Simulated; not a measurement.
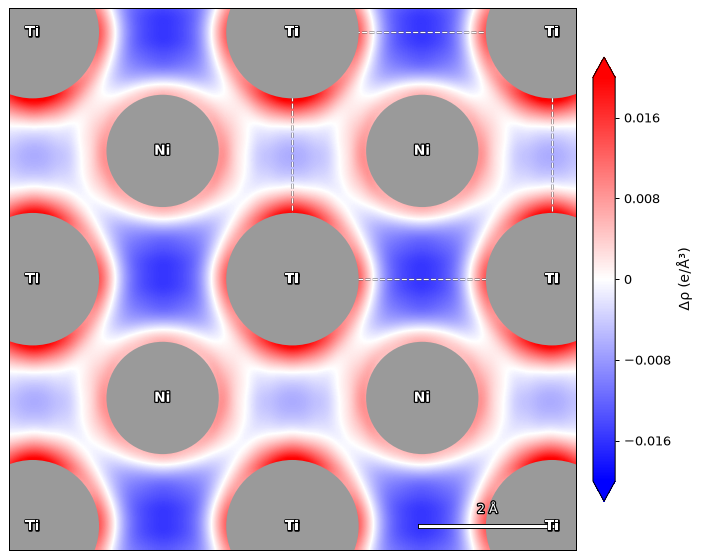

TiNi: difference of two self-consistent densities at the same geometry, ρ(LDA) − ρ(r2SCAN), on the (100) plane of the conventional cell. Grey discs cover the cores, where the PAW densities can't be compared. Cores are masked to 1.0 Å (Ti) and 0.8 Å (Ni).

Space group P4/nmm; computed without spin polarisation. The cell comes from a database of computed structures, not from a measurement.

Both runs: unnamed code, scalar-relativistic, plane waves and PAW, cutoffs of 420 and 500 eV, same k-points and PAW files (made with PBE).

How does the change of level move the electrons?

Answer. Against r2SCAN, and outside the masked cores, the largest gain lies at the edge of the masked core of Ti, and the largest loss, 0.016 e/Å³, lies 1.8 Å from a nickel nucleus and 1.9 Å from a titanium one.
Bader charges are Ti +1.17 and Ni −1.17 e with r2SCAN and Ti +0.97 and Ni −0.97 e with LDA. Among metals such charges hang on how the charge between the atoms is shared out.
At this volume the pressure is −2 GPa with r2SCAN and −11 GPa with LDA.

Run times: 57 s (LDA) and 110 s (base cell), on 1 thread of Arm Neoverse N1, on a shared host.
